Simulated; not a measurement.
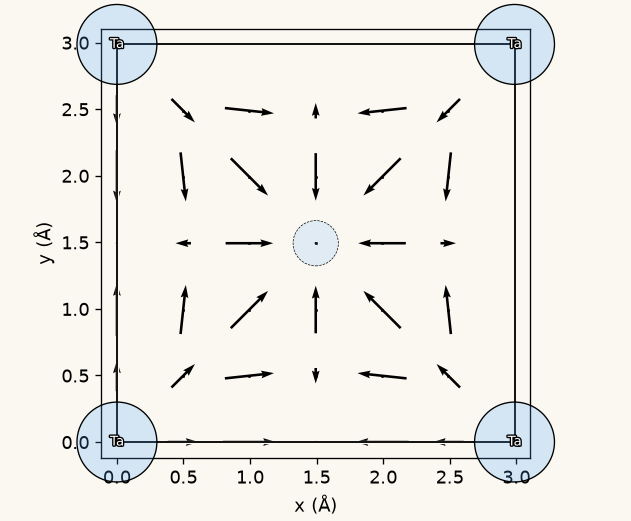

O on a Ta(100) slab cut from the Fm-3m phase, its upper half relaxed before the scan (12 atoms of substrate and one adsorbate in a 2 × 2 cell). 
- O is moved over the surface cell; relaxed at each place: the height of the adsorbate's atoms; substrate rigid; the origin of the map has the adsorbate above Ta9.
- Places are given modulo a cell vector. The map is drawn in real space over the plane of the surface.
- The scan uses a 6 × 6 grid; 10 points were computed and 26 follow by symmetry.
- Places are given in fractions of the 1 × 1 surface cell.
- Theory: DFT PBE, scalar-relativistic, plane waves, PAW. Settings: cutoff 420 eV, k-mesh 5×5×1, gaussian smearing 0.1 eV, no spin polarisation.

In the figure: dots at the grid points, arrows along the force (downhill), their lengths compressed, labelled circles for the atoms of the top layer and small ones for the second layer, the outline of one cell of the plane.

Q: The arrows alone are given. Where are the wells?

A: The arrows converge at a fourfold hollow over a second-layer Ta atom, (3/6, 3/6) of the cell vectors; a bridge site between two Ta atoms, (0/6, 3/6) of the cell vectors (0.62 eV up); a bridge site between two Ta atoms, (3/6, 0/6) of the cell vectors (0.62 eV up) (read from the interpolated surface).

The energy map of the same scan:

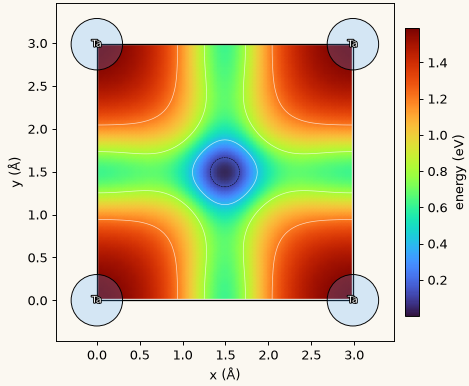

Energies are in eV, from the lowest grid point; between grid points the surface is interpolated.

PAW datasets: the set soft_1.

A run of the calculation behind this (13 atoms in its input) took 4.9 min on 4 threads of Intel Xeon 6975P-C (Granite Rapids). Launch command: `dft run input.yaml --threads 4 --pin off --max-ram 12288MiB --backend cpu --events-out ev --progress --plain --runs-dir out`. The host was shared, and the program was a development build.
